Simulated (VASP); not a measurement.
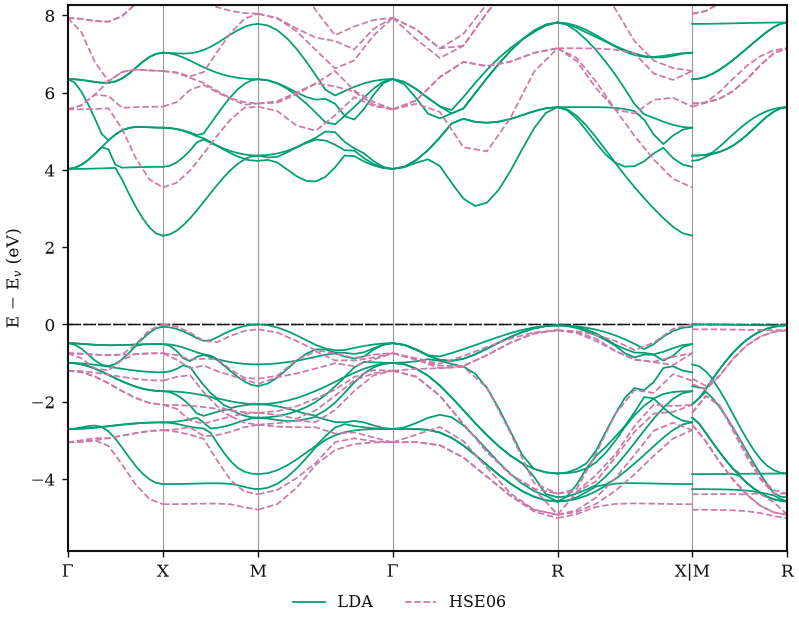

Band structures of cubic perovskite-type HfPbO3, space group Pm-3m (No. 221), 5 atoms in the cell (cubic a = 4.155 Å), by two methods on the same cell. Each is counted from its own valence-band top.

Question: What changes from one method to the other?

Answer: LDA gives a gap of 2.30 eV along the path and HSE06 gives a gap of 3.54 eV along the path.

Settings. LDA: VASP PAW LDA potentials, release 64 (Pb_d, Hf_pv, O), no spin polarisation, no spin-orbit coupling, 8×8×8 k mesh, 520 eV cutoff, Gaussian smearing of 0.02 eV (VASP). HSE06: VASP PAW PBE potentials, release 64 (Pb_d, Hf_pv, O), no spin polarisation, no spin-orbit coupling, 4×4×4 k mesh, 520 eV cutoff, Gaussian smearing of 0.02 eV (VASP).

The cell is at −10 GPa in LDA and −5 GPa in HSE06. Spin-orbit coupling is left out, which matters for Pb and Hf. HfPbO3 is cubic only at high temperature; at room temperature it is distorted. HSE06: the PAW data sets were made with another functional. HSE06: the k mesh is thin for exact exchange.

Wall-clock times with 5 atoms in the input: LDA band structure, 1.8 min on 2 MPI ranks of Intel Xeon Platinum 8488C (Sapphire Rapids); HSE06 band structure, 20 min on 4 MPI ranks of Intel Xeon 6975P-C (Granite Rapids). This isn't a like-for-like benchmark. The hosts were shared with other jobs, which can slow a run.
